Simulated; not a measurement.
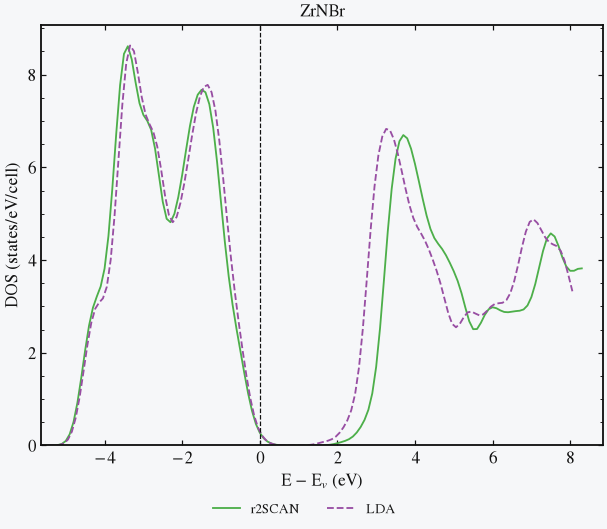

Total densities of states of ZrNBr, space group Pmmn (No. 59), 6 atoms in the cell (a = 3.62 Å, b = 4.12 Å, c = 9.02 Å, α = 90.00°, β = 90.00°, γ = 90.00°), by two methods on the same cell. The DOS curves are built from the levels of the k mesh with Gaussians 0.55 eV wide, which also blur the band edges; ripples of that width can come from the mesh. Each is counted from its own valence-band top.

Q: How do the methods compare?

A: r2SCAN gives a gap of 2.21 eV and LDA gives a gap of 1.73 eV.

Settings. r2SCAN: built-in PAW, no spin polarisation, no spin-orbit coupling, 7×7×3 k mesh, 500 eV cutoff, Fermi-Dirac smearing of 0.05 eV. LDA: built-in PAW, no spin polarisation, no spin-orbit coupling, 7×7×3 k mesh, 420 eV cutoff, Fermi-Dirac smearing of 0.05 eV.

Gaps are the smallest over all k points computed. The cell is at −4 GPa in LDA and −0 GPa in r2SCAN. Spin-orbit coupling is left out, which matters for Br. The PAW data sets were made with another functional. LDA, GGA and most meta-GGA functionals understate gaps. The cell is a database's computed one.

Wall time of the runs with 6 atoms in the input: r2SCAN band structure, 42 s on 2 threads of AMD EPYC 7R43 (Zen 3); LDA band structure, 57 s on 2 threads of Intel Xeon at 2.5 GHz (Skylake/Cascade Lake). This isn't a like-for-like benchmark. The hosts were shared with other jobs. The program was a development build.
